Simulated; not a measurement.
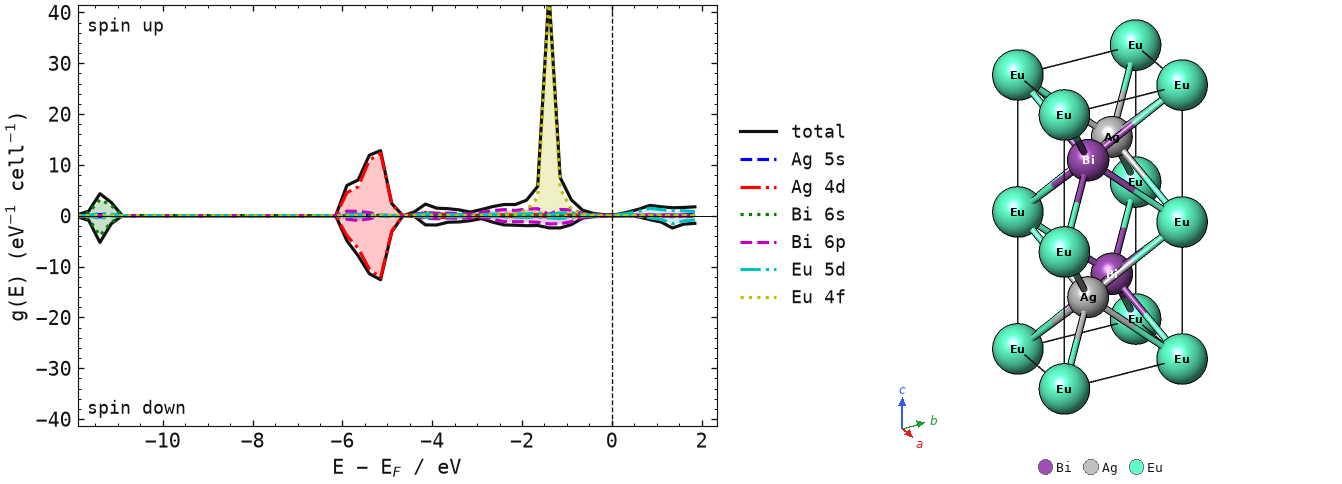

Describe the figure.

Density of states of EuAgBi, space group P6_3/mmc, 6 atoms in the cell, a database entry, rescaled, beside the structure. Method: DFT with r2SCAN, PAW plane waves, Ueff = 3.21 eV on Eu f, spin-polarised, 6×6×3 k mesh, 500 eV cutoff, Methfessel-Paxton smearing of 0.031 eV. Energies are counted from the Fermi level. The partial curves are projected on Löwdin-orthogonalised atomic shells. Spin-down states are drawn negative.

It is a metal. The density of states at the Fermi level is about 0.24 per eV and cell (mean within 0.25 eV), or 0.039 per atom. By projected weight, the states within 0.3 eV of the Fermi level are Eu 5d (40 %) and Bi 6p (35 %). At the Fermi level spin up gives about 0.2 and spin down about 0.035 states per eV, a polarisation (up − down)/(up + down) of about 0.7. The two spin channels differ: the cell has a net moment of 14.0 μB, with spin up in the majority.

Spin-orbit coupling is left out, which matters for Bi and Eu.

Time and hardware: the run behind this (6 atoms in its input) took 5.2 min of wall time on one thread (processor not recorded). Command: `dft run input.yaml --threads 1 --pin off --max-ram 2560MiB --backend cpu --events-out ev --progress --plain --runs-dir out`. The program was a development build.
